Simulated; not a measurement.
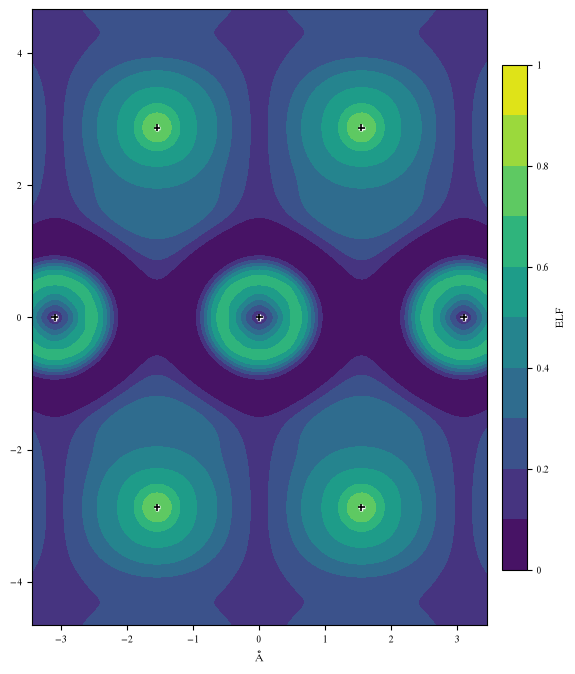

The ELF on a plane through atoms (crosses mark nuclei in the plane).

Method: DFT PBEsol, scalar-relativistic, plane waves, PAW.

Candidates:
A. NaHg₂, a = 4.98 Å, b = 4.98 Å, c = 3.09 Å, α = 90.00°, β = 90.00°, γ = 120.00°. Space group P6/mmm; computed pressure about 2 GPa in this cell; computed without spin polarisation.
B. YHg, a = 3.67 Å, b = 3.67 Å, c = 3.67 Å, α = 90.00°, β = 90.00°, γ = 90.00°. Space group Pm-3m; computed without spin polarisation.
C. ZrNi, a = 3.29 Å, b = 9.98 Å, c = 4.05 Å, α = 90.00°, β = 90.00°, γ = 90.00°. Space group Cmcm; changed on purpose from its base cell (volume × 1.03, shape and atoms relaxed); computed pressure about −4 GPa in this cell; computed without spin polarisation.

> Which system is this?

Candidate A: NaHg₂ on the (110) plane of the conventional cell, which holds Na and Hg. Na–Na (3.09 Å): the ELF is about 0.05 at the midpoint (no shared electron pair shows on this line). Na–Hg (3.26 Å): the ELF is about 0.25 at the midpoint; no localised pair shows between them.

Wall times, where recorded: PBEsol single point (2 atoms), 24 s; PBEsol cell relaxation (3 atoms), 88 s. They ran on one thread of Arm Neoverse V1. Each time covers all that its run computed. The hosts were shared, and the program was a development build.
